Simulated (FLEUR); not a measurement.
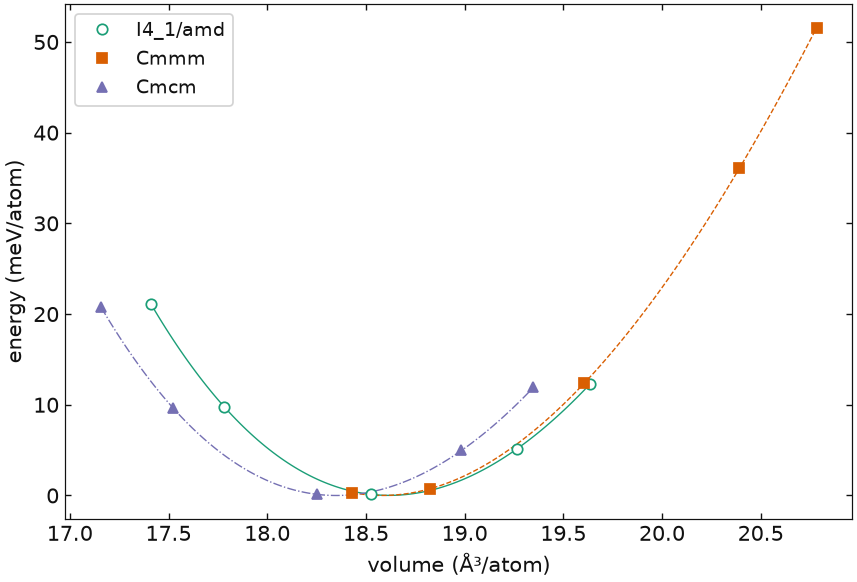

Computed with FLEUR MaX-R8.1 (later development tree): all-electron LAPW DFT, no spin polarisation; energies at scaled volumes of the given cell, shape and fractions fixed, counted from the fit's minimum, third-order Birch-Murnaghan fit. Level: SCAN.

- occupations: Fermi–Dirac
- smearing width: 0.05 eV
- potentials: all electron

Caption: Energy against volume, with one curve for each structure, for Ge. Each energy curve has its own zero, so the curves don't rank the structures.

Settings that differ: I4_1/amd: k mesh 11×11×11; Cmmm: k mesh 11×11×10; Cmcm: k mesh 10×10×6.

The fitted equilibrium volumes, smallest first, are Cmcm 18.350, Cmmm 18.584, I4_1/amd 18.618 Å³/atom. The fitted bulk moduli, smallest first, are Cmcm 76.8, I4_1/amd 77.3, Cmmm 77.7 GPa.

Keep in mind: the atomic fractions, and in a volume scan the shape, are frozen while scaling, which makes layered, chain and framework solids too stiff.
